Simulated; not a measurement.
Take the following structure.

```yaml
crystal:
  lattice:
    - [3.12689, 0.00000, 0.00000]
    - [-1.56344, 2.70796, 0.00000]
    - [0.00000, 0.00000, 12.15597]
  atoms:
    - { symbol: W, position: [0.30646, 0.66751, 0.25313] }
    - { symbol: W, position: [0.63896, 0.30646, 0.74411] }
    - { symbol: S, position: [0.29827, 0.64865, 0.63044] }
    - { symbol: S, position: [0.66108, 0.30923, 0.11458] }
    - { symbol: S, position: [0.31394, 0.63011, 0.88071] }
    - { symbol: S, position: [0.63338, 0.31266, 0.37703] }
```

**What crystal do these data define?**

It has the composition WS₂. No point symmetry survives, so the space group is P1. It is a distorted form of a primitive hexagonal structure, space group P6_3/mmc (No. 194) within 0.45 Å: 2H molybdenite (MoS₂) type. With Z = 2, the cell contains 2 W, 4 S. About every W there are six S in a distorted trigonal prismatic arrangement at 2.25 to 2.56 Å. About every S there are three W in a trigonal pyramidal arrangement at 2.25 to 2.56 Å. Some metal-metal contacts may not be counted. The contacts within bonding distance build WS2 layers parallel to (001).

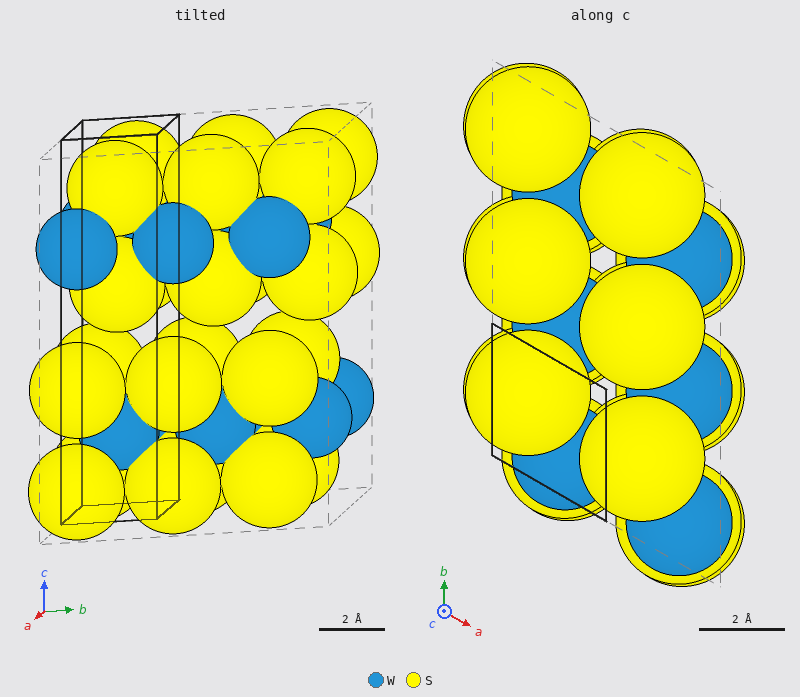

The crystal in a space-filling representation, seen slightly off an axis and along the c axis. Shown are 2×3×1 repeats of the unit cell, one of them outlined in solid lines.

The structure was taken from a structure as deposited in the Crystallography Open Database. The cell was then strained or its atoms displaced on purpose. It was the input of a calculation with the program.

At this level of theory the cell isn't at rest (forces up to 5.0 eV/Å), so its distances can differ from those at equilibrium, the more so the softer the solid.

Run time: the LDA single point behind this (6 atoms in its input) took 46 s on one thread of Intel Xeon Platinum 8259CL (Skylake/Cascade Lake), with a peak memory of 0.63 GiB. The command was `dft run input.yaml --threads 1 --pin off --max-ram 2560MiB --backend cpu --events-out ev --progress --plain --runs-dir out`. The host was shared, so the time is rough. The program was a development build.
